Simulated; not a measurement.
A series of calculations on BP

### Vibrations

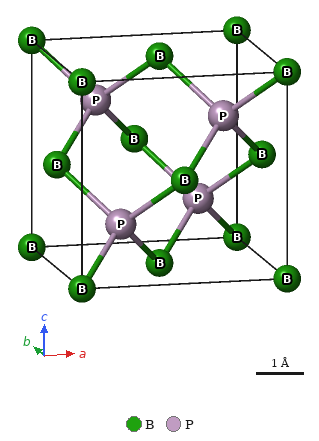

Lattice vibrations of crystalline BP relaxed at 6 GPa, space group F-43m (No. 216), at the zone centre. Style: ball-and-stick. Shown: the conventional cell (4 times the calculation's cell), slightly off an axis. Lengths and directions refer to the drawn axes.

Level of theory: DFT PBE, scalar-relativistic, plane waves, PAW. Set-up: plane-wave cutoff 420 eV; k-point mesh 10 × 10 × 10; occupations fixed; target pressure 6 GPa; no spin polarisation.

Frequencies are those without the non-analytic (LO–TO) term.

**Which optical modes does it have, at what frequencies, and is it stable there?**

The calculation's cell holds 2 atoms, so there are 3 optical modes, in 1 level. The optical modes span T₂. No level is unstable.

| level | symmetry | frequency (cm⁻¹) | activity |
| --- | --- | --- | --- |
| 1 | T₂ | 828 | infrared- and Raman-active |

The displacement patterns (one member of each degenerate set):

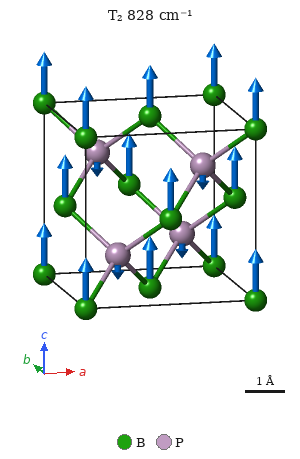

### Vibrations

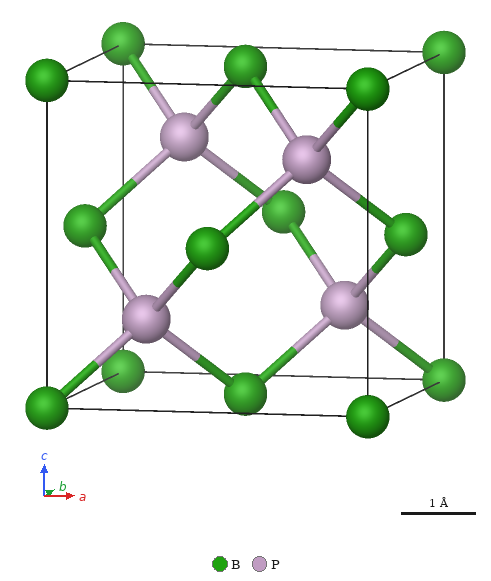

Lattice vibrations of a crystal of BP relaxed at 9 GPa, at the zone centre. A ball-and-stick model of the conventional cell (4 times the calculation's cell), seen slightly off an axis. Lengths and directions refer to the drawn axes.

Computed with an electronic-structure code, DFT PBE, scalar-relativistic, plane waves, PAW.

The input:
```yaml
crystal:
  lattice:
    - [0.0, 2.2362658148, 2.2362658148]
    - [2.2362658148, 0.0, 2.2362658148]
    - [2.2362658148, 2.2362658148, 0.0]
  atoms:
    - { symbol: B, position: [0.0, 0.0, 0.0] }
    - { symbol: P, position: [0.75, 0.75, 0.75] }
basis:
  ecutwfc: 420
kpoints:
  mp_grid: { grid: [10, 10, 10] }
hamiltonian:
  xc: pbe
scf:
  occupations: { method: fixed }
output:
  eigenvalues: true
phonons:
  method: dfpt
  dielectric: true
  rigid_motions: translations
  eigenvectors: true
```

Command:
```bash
dft run input.yaml --threads 1 --pin off --max-ram 3072MiB --backend cpu --events-out ev --progress --plain --runs-dir out
```

Frequencies are those without the non-analytic (LO–TO) term.

Question: Give the spectrum at this point.

Answer: The calculation's cell holds 2 atoms, so there are 3 optical modes, in 1 level. The optical modes span T₂. No level is unstable.

| level | symmetry | frequency (cm⁻¹) | activity |
| --- | --- | --- | --- |
| 1 | T₂ | 841 | infrared- and Raman-active |

The modes drawn as arrows (one member of each degenerate set):

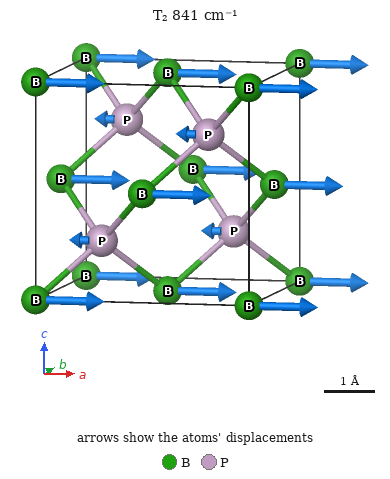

### Softest mode

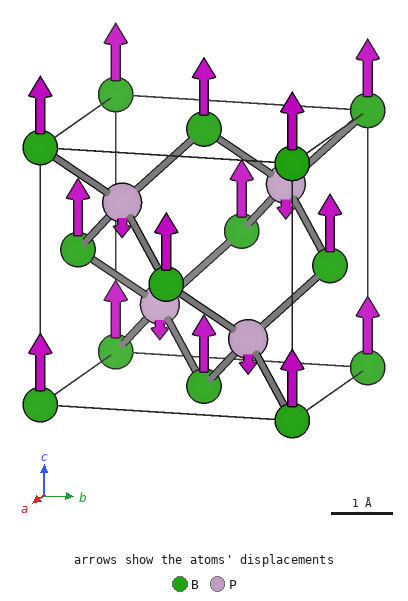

The lowest optical mode of solid BP relaxed at 25 GPa, space group F-43m (No. 216), at the zone centre. The purple arrows give the relative displacements of the atoms. A ball-and-stick model of the conventional cell (4 times the calculation's cell), seen slightly off an axis. Lengths and directions refer to the drawn axes.

Method: DFT LDA, scalar-relativistic, plane waves, PAW. Set-up: plane-wave cutoff 420 eV; k-point mesh 12 × 12 × 12; occupations fixed; target pressure 25 GPa; no spin polarisation.

Frequencies are those without the non-analytic (LO–TO) term.

> Is the structure stable against all modes at this point?

Yes: this softest mode has a real frequency, and so have all others here. That speaks for this wave vector alone: the rest of the zone isn't judged here. This is the T₂ mode (triply degenerate; one member of the set is drawn) at 27.6 THz, the only optical level, infrared- and Raman-active by symmetry. The B sublattice moves against the P sublattice, along c; the kinetic energy is shared as B 74 %, P 26 %. Its infrared intensity is 9 (D/Å)²/amu for the set. The value is the transverse one; the longitudinal partner lies at 939 cm⁻¹.

Wall-clock times: PBE phonon run (2 runs), 13 to 76 s each; LDA phonon run, 93 s. They ran on one thread of Intel Xeon 6975P-C (Granite Rapids) or Intel Xeon at 2.5 GHz (Skylake/Cascade Lake). Each time covers all that its run computed. The hosts were shared with other jobs. The program was a development build.
